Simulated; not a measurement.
# Run report: SrTiO$_{3}$, geometry relaxation (part 2 of 2)

SrTiO$_{3}$ (Cmmm, 5 atoms in the cell); DFT PBE, scalar-relativistic, plane waves, PAW, no spin polarisation; cutoff 420 eV, 7×5×9 k-mesh, Gaussian smearing of 0.02 eV. The structure derives from an entry of the Crystallography Open Database. It belongs to a series of runs on one base structure; here: film's bulk on the substrate's plane, third vector and atoms relaxed.

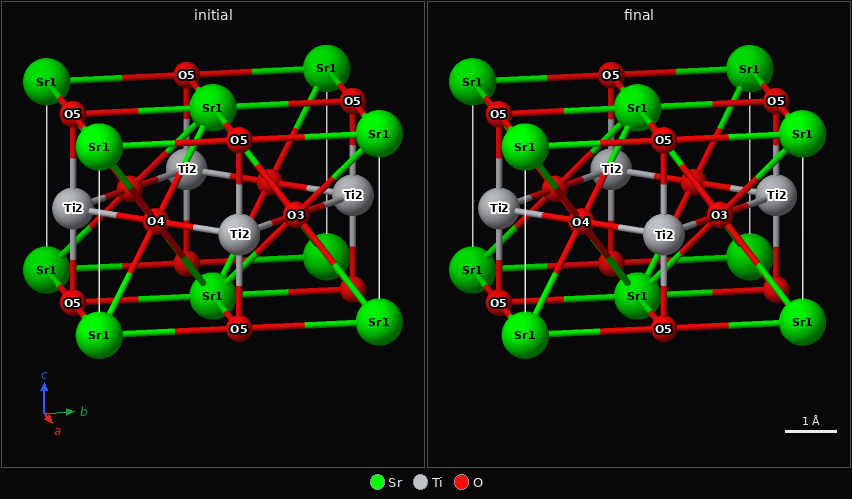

Fig. 1: Before (left) and after (right) the relaxation, at one scale (ball-and-stick view of the cell 2 times as large as that of the calculation, set on its symmetry axes, seen slightly off an axis). No atom moves by more than 0.005 Å relative to the cell. The volume changes by −1.0 %, with a stays at 5.470 Å, b 5.686 → 5.630 Å (−1.0 %), c stays at 3.868 Å. Among the contacts that change: Sr1–O5 2.843 → 2.815 Å, Ti2–O3 1.972 → 1.962 Å, Sr1–O3 2.762 → 2.755 Å. The space group stays Cmmm (No. 65). The energy falls by 8.1 meV per cell of the calculation in 2 geometry steps. All forces vanish by symmetry, so only the cell relaxes. The pressure goes from 2.64 to 4.39 GPa. A last SCF at the same geometry on a re-selected plane-wave basis shifts the energy by +1.8 meV per cell of the calculation. (Atoms are counted from 1 in the order of the input.)

```
basis re-selected at this cell: Δ(F+E_penalty+E_count) = +1.839e-3 eV, ΔP = -0.059 GPa vs the last step (what re-selecting the basis moved, of the pressure what is left beyond the Pulay correction that the steps carried, after the strain that the cell walked since its last selection, with what the two solves' SCF thresholds leave and, on support functions, any second-order correction that the steps lacked; it is no measure of the basis error at this ecutwfc). This SCF's stress stands 9.98e-2 GPa from its target on what of the cell is left free (relax.cell.stress_tol is 1.00e-1 GPa) and its largest allowed force component is 0.00e0 eV/Å (relax.f_tol is 1.00e-2 eV/Å): within both
SCF converged after 6 iterations
Free energy (F): -7754.444349 eV
Harris-Foulkes:  -7754.444349 eV  (|F-HF|=0.00e0)
Internal energy: -7754.444349 eV  (E = F + TS)
E sigma→0 (E₀):  -7754.444349 eV
Fermi energy:    10.887816 eV
--- Per-component energies (eV) ---
  E_band       = -204.818659
  E_kinetic    = 1048.576600
  E_local      = -2384.640241  (includes V_loc(G=0)·N_el)
  E_nonlocal   = 348.050698
  E_hartree    = 835.040182
  E_xc         = -496.682769
  E_vxc        = -572.541779  (∫ρ·V_xc dr)
  E_paw        = -4213.761456  (= ΣΔE_a)
  E_vpaw       = -314.351806  (= ΣTr[D̂ρ^β])
  E_aug_tail   = 0.007532  (compensation charges beyond the density's cutoff)
  E_ewald      = -2891.034896
  E_smearing   = -0.000000  (= −TS)
  E_closure    = 0.000000  (closes the sum)
  Σ components = -7754.444349   (vs F -7754.444349, Δ=0.00e0)
--- Forces (eV/Å), atoms counted from 1 ---
  atom   1  Sr     0.00000000     0.00000000     0.00000000
  atom   2  Ti     0.00000000     0.00000000     0.00000000
  atom   3  O      0.00000000     0.00000000     0.00000000
  atom   4  O      0.00000000     0.00000000     0.00000000
  atom   5  O      0.00000000     0.00000000     0.00000000
  max |Σ_I F_I| component: 0.00e0 eV/Å
--- Stress (GPa, compression-positive) ---
        6.749372       0.000000       0.000000
        0.000000       6.508355      -0.000432
        0.000000      -0.000432      -0.099768
  P = ⅓ Tr σ = 4.3860 GPa (43.860 kbar)
--- Band table (eV; the first three rows and the last of 92) ---
  k-point 0: bands = ["-46.4012", "-22.7211", "-22.6742", "-22.6698", "-22.6477", "-7.4291", "-6.4746", "-6.4038", "-4.7387", "-4.7101", "-4.7041", "7.1018", "7.2105", "7.2325", "8.7428", "8.8561", "8.8593", "9.5786", "9.6534", "9.7238", "11.8367", "11.8545", "11.9325", "14.2780", "14.3912"]
  k-point 1: bands = ["-46.4009", "-22.7425", "-22.6771", "-22.6736", "-22.6287", "-7.4267", "-6.4543", "-6.4224", "-4.6933", "-4.6850", "-4.6116", "6.8476", "7.1349", "7.2169", "8.2456", "8.5762", "8.8451", "9.0975", "9.4396", "9.4643", "12.1621", "12.1805", "12.3313", "14.5915", "14.8525"]
  k-point 2: bands = ["-46.4002", "-22.7641", "-22.6955", "-22.6719", "-22.6139", "-7.3834", "-6.4649", "-6.3871", "-4.6648", "-4.5513", "-4.4402", "6.3070", "6.8101", "7.1855", "7.2116", "8.0296", "8.4265", "8.6677", "9.0456", "9.3016", "12.7482", "12.8065", "13.1040", "14.9632", "16.0854"]
  k-point 91: bands = ["-46.3989", "-22.7858", "-22.7036", "-22.6588", "-22.6408", "-7.1304", "-6.4544", "-6.3047", "-4.7013", "-4.4192", "-4.3138", "5.6006", "5.9141", "6.4289", "6.9179", "7.1391", "8.0879", "8.5983", "8.6745", "9.5029", "13.2501", "13.8430", "14.0009", "15.5045", "17.5937"]
--- Relaxed structure (3 steps of the walk, 3 accepted, 1 SCFs on fresh bases) ---
  F+E_penalty+E_count = -7754.44434877 eV   max|allowed force component| = 0.000e0 eV/Å   (the final SCF, on the basis selected at the relaxed cell)
  cell:  # Å, volume = 59.5556 Å³
    - [3.8677060746, 0.0, 0.0]
    - [0.0, 5.469762385977111, 1.582379916387956e-5]
    - [0.0, -2.734872968624883, 2.8151361309108736]
  atoms:
    - { symbol: Sr, position: [0.0, 0.0, 0.0] }
    - { symbol: Ti, position: [0.49999999999999994, 0.4999999999999999, 4.235164736271502e-22] }
    - { symbol: O, position: [0.49999999999999994, 2.7755575615628914e-17, 0.49999999999999994] }
    - { symbol: O, position: [0.49999999999999994, 0.5, 0.5000000000000001] }
    - { symbol: O, position: [0.0, 0.4999999999999999, 4.235164736271502e-22] }
```

Trajectory as extended XYZ (Å, eV, eV/Å), 4 frames, from step=1 to step=4
```
5
Lattice="3.8677 0.0000 0.0000 0.0000 5.4698 0.0000 0.0000 -2.7349 2.8429" Properties=species:S:1:pos:R:3:forces:R:3 step=1 energy=-7754.43809 pressure_GPa=2.64
Sr    0.0000    0.0000    0.0000    0.0000   0.0000   0.0000
Ti    1.9339    2.7349    0.0000    0.0000   0.0000   0.0000
O     1.9339   -1.3674    1.4214    0.0000   0.0000   0.0000
O     1.9339    1.3674    1.4214    0.0000   0.0000   0.0000
O     0.0000    2.7349    0.0000    0.0000   0.0000   0.0000
5
Lattice="3.8677 0.0000 0.0000 0.0000 5.4698 0.0000 0.0000 -2.7349 2.8164" Properties=species:S:1:pos:R:3:forces:R:3 step=2 energy=-7754.44608 pressure_GPa=4.36
Sr    0.0000    0.0000    0.0000    0.0000   0.0000   0.0000
Ti    1.9339    2.7349    0.0000    0.0000   0.0000   0.0000
O     1.9339   -1.3674    1.4082    0.0000   0.0000   0.0000
O     1.9339    1.3674    1.4082    0.0000   0.0000   0.0000
O     0.0000    2.7349    0.0000    0.0000   0.0000   0.0000
5
Lattice="3.8677 0.0000 0.0000 0.0000 5.4698 0.0000 0.0000 -2.7349 2.8151" Properties=species:S:1:pos:R:3:forces:R:3 step=3 energy=-7754.44619 pressure_GPa=4.44
Sr    0.0000    0.0000    0.0000    0.0000   0.0000   0.0000
Ti    1.9339    2.7349    0.0000    0.0000   0.0000   0.0000
O     1.9339   -1.3674    1.4076    0.0000   0.0000   0.0000
O     1.9339    1.3674    1.4076    0.0000   0.0000   0.0000
O     0.0000    2.7349    0.0000    0.0000   0.0000   0.0000
5
Lattice="3.8677 0.0000 0.0000 0.0000 5.4698 0.0000 0.0000 -2.7349 2.8151" Properties=species:S:1:pos:R:3:forces:R:3 step=4 energy=-7754.44435 pressure_GPa=4.39
Sr    0.0000    0.0000    0.0000    0.0000   0.0000   0.0000
Ti    1.9339    2.7349    0.0000    0.0000   0.0000   0.0000
O     1.9339   -1.3674    1.4076    0.0000   0.0000   0.0000
O     1.9339    1.3674    1.4076    0.0000   0.0000   0.0000
O     0.0000    2.7349    0.0000    0.0000   0.0000   0.0000
```

This output came from the following input.

The input
```yaml
crystal:
  lattice:
    - [3.8677060746, 0.0, 0.0]
    - [0.0, 5.469762386, 0.0]
    - [0.0, -2.734881193, 2.8428896625]
  atoms:
    - { symbol: Sr, position: [0.0, 0.0, 0.0] }
    - { symbol: Ti, position: [0.5, 0.5, 0.0] }
    - { symbol: O, position: [0.5, 0.0, 0.5] }
    - { symbol: O, position: [0.5, 0.5, 0.5] }
    - { symbol: O, position: [0.0, 0.5, 0.0] }
basis:
  ecutwfc: 420
kpoints:
  mp_grid: { grid: [7, 5, 9] }
hamiltonian:
  xc: pbe
scf:
  occupations: { method: gaussian, width: 0.02 }
output:
  forces: true
  stress: true
  eigenvalues: true
relax:
  adjacent_minimum: "off"
  f_tol: 0.01
  max_steps: 50
  cell: { fix: [a, b, gamma], stress_tol: 0.1 }
```

Launch command:
```bash
dft run input.yaml --threads 4 --pin off --max-ram 10240MiB --backend cpu --events-out ev --progress --plain --runs-dir out
```

Key numbers

```tsv
quantity	value
outcome	converged
space group (tolerance 0.01 Å)	Cmmm (65)
electrons treated	40
free energy	−7754.4443 eV
Fermi energy	10.888 eV
gap on the k-point mesh	1.90 eV
pressure	4.39 GPa
final volume	59.56 Å³
largest force (length of the vector) at the end	under 0.001 eV/Å
final cell	a = 3.868 Å, b = 5.470 Å, c = 3.925 Å, α = 134.17°, β = 90.00°, γ = 90.00°
hardware	4 threads of Intel Xeon @ 2.90GHz (Ice Lake), 32 GiB of memory available, shared host
wall time	9.9 s (CPU time 36 s)
peak memory	0.52 GiB
```

Warnings of the run: the k-point mesh lowers the symmetry that the run can use.
